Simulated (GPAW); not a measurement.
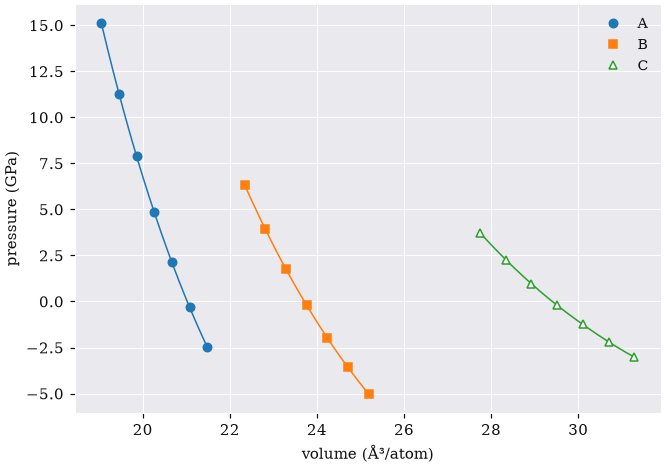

The plot gives the computed pressure against volume, with one curve for each compound, for PtSe₂, SiTe₂ and ZrS₂ (all in space group P-3m1 (No. 164)). The labels are replaced by letters.

Method: PAW DFT in plane waves, on a grid or in atomic orbitals, no spin polarisation; energies at scaled volumes of the given cell, shape and fractions fixed, counted from the fit's minimum, third-order Birch-Murnaghan fit (GPAW 26.7.0). Level: r2SCAN.

occupations Fermi–Dirac; smearing width 0.05 eV; potentials GPAW PAW data sets (gpaw data 1.2.1); wave cutoff 600 eV.

**Which letter stands for which compound?**

A: PtSe2; B: ZrS2; C: SiTe2.

Note: the fit and the printed pressures may not fully agree, or the minimum may lie near the end of the range; spin-orbit coupling left out, heavy elements (PtSe2); the atomic fractions, and in a volume scan the shape, are frozen while scaling, which makes layered, chain and framework solids too stiff.

Timing: 3 timed runs behind this (r2SCAN equation of state; inputs of 3 atoms) needed 2.5 to 9.3 min of wall time each, on 1 to 4 threads or MPI ranks of Arm Neoverse V2 or Intel Xeon Platinum 8259CL (Skylake/Cascade Lake). The hosts were shared with other jobs.
